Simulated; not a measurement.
ZnAu

```
CELL_PARAMETERS angstrom
3.11553 3.11553 0.00000
-3.17847 3.17847 0.00000
0.00000 0.00000 3.14700
ATOMIC_POSITIONS crystal
Au 0.00000 0.00000 0.00000
Au 0.50000 0.50000 0.00000
Zn 0.00000 0.50000 0.50000
Zn 0.50000 0.00000 0.50000
```

Space group Cmmm; computed pressure about −3 GPa in this cell.

These are results of Kohn-Sham DFT of a periodic cell, PBEsol, built-in PAW, not measurements.

> Predict the valence pseudo-density and electron localisation function between the atoms.

Zn–Au (2.71 Å): ρ is about 0.3 e/Å³ halfway; the ELF is about 0.30 at the midpoint: no localised pair shows between them.

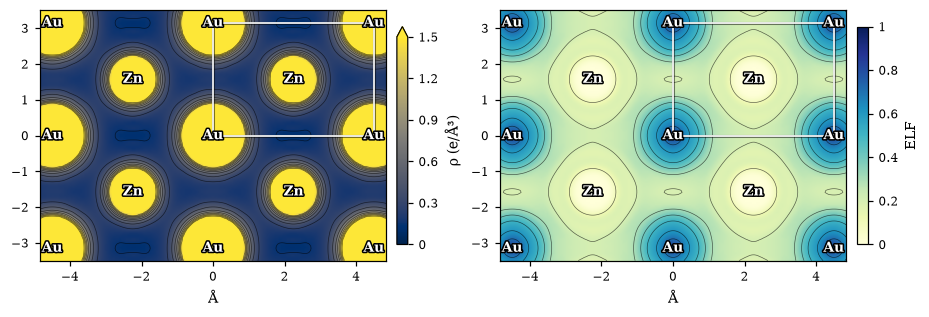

Computed valence pseudo-density and electron localisation function on the (100) plane of the conventional cell, in this order. 

In a PAW calculation such maps are meaningful between the atoms, not at the nuclei.

Cost: the PBEsol single point behind this (2 atoms in its input) took 1.1 s of wall time on 2 threads of Intel Xeon Platinum 8488C (Sapphire Rapids), with a peak memory of 0.4 GiB. The host was shared with other jobs. The program was a development build.
